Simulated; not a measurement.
Take the following structure.

```
Zr O
1.0
    -4.30094    0.00000   -5.25516
     5.14870    5.20230    0.00000
     5.14870   -5.20230    0.00000
Zr O
8 15
Cartesian
  0.0000 0.0000 0.0000
  5.1487 0.0000 0.0000
  3.0828 -2.6012 -4.8242
  3.0828 2.6012 -4.8242
  2.6589 -0.4131 -2.1967
  7.8076 -0.4131 -2.1967
  5.5726 2.1881 -2.6276
  0.4239 2.1881 -2.6276
  1.5084 -1.4764 -3.8352
  1.5084 3.7259 -3.8352
  1.5744 1.1247 -0.9890
  6.7231 1.1247 -0.9890
  1.9983 -4.1389 -3.6166
  1.9983 1.0634 -3.6166
  1.0845 -1.5378 -1.2076
  6.2332 -1.5378 -1.2076
  -0.3334 1.5180 -4.5336
  8.5649 -1.0831 -0.2906
  3.4162 -1.0831 -0.2906
  3.8401 -1.9311 -2.9182
  3.8401 3.2712 -2.9182
  4.3914 0.6701 -1.9060
  -0.7573 0.6701 -1.9060
```

### Before looking at a picture, describe the arrangement of atoms.

The formula is Zr₈O₁₅. Its symmetry is the lowest possible, P1. With Z = 1, the cell contains 8 Zr, 15 O. The bonds build a three-dimensional framework.

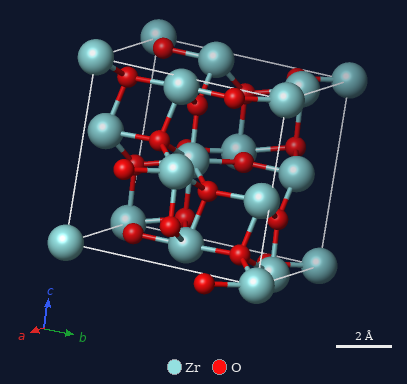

An orthographic ball-and-stick view of the structure, slightly off an axis. Lines trace the edges of the cell (the run's own, in a reduced setting).

The structure comes from a structure as deposited in the Crystallography Open Database, repeated into a supercell with a point defect put in. Earlier steps of the study may have refined or changed the cell and positions. An electronic-structure calculation with the program was run on it.

At this level of theory the cell isn't at rest (compressed, at 7 GPa and force components up to 3.3 eV/Å), so its distances can differ from those at equilibrium, the more so the softer the solid.

Time and hardware: the run behind this (23 atoms in its input) took 44 s (wall time) on one thread of AMD EPYC 9R45 (Zen 5). Command: `dft run input.yaml --threads 1 --pin off --max-ram 3072MiB --backend cpu --events-out ev --progress --plain --runs-dir out`. The host was shared, so the time is rough. The program was a development build.
